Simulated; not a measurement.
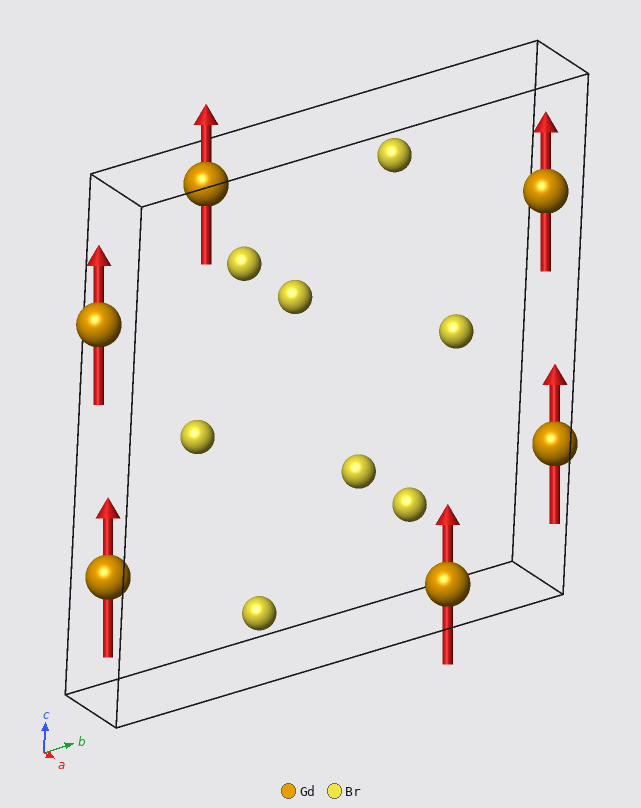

The image is a spheres-only drawing of a crystal, viewed slightly off an axis. Lines trace the edges of the cell (the run's own, in a reduced setting). Arrows are the site magnetic moments above 0.25 μB (those induced on non-metal atoms are left out); longer means larger, and red and blue are up and down (without spin-orbit coupling the axis itself is arbitrary).

This is one of several states within 2 meV/atom of each other for Gd$_{2}$Br$_{3}$. All computed values are from DFT, PAW plane waves, PBE. Settings: a 420 eV plane-wave basis, k-points about 0.33 Å⁻¹ apart, Fermi-Dirac smearing of 0.1 eV, collinear spins.

> What order do the moments form, and how large are they?

Ferromagnetic (within this cell). Site moments: 4 Gd +6.8 to +6.9 μB. The net spin moment of the whole cell is 28.0 μB, including what lies between the atoms and on sites without an arrow.

The picture shows a structure as deposited in the Crystallography Open Database, scaled to 101.9 % of the listed volume; the geometry isn't optimised. A calculation with the program used it as input.

Cost: the run behind this (10 atoms in its input) took 74 s of wall time on 2 threads of Arm Neoverse V1, with a peak memory of 1.2 GiB. Command: `dft run input.yaml --threads 2 --pin off --max-ram 5120MiB --backend cpu --events-out ev --progress --plain --runs-dir out`. The host was shared with other jobs. The program was a development build.
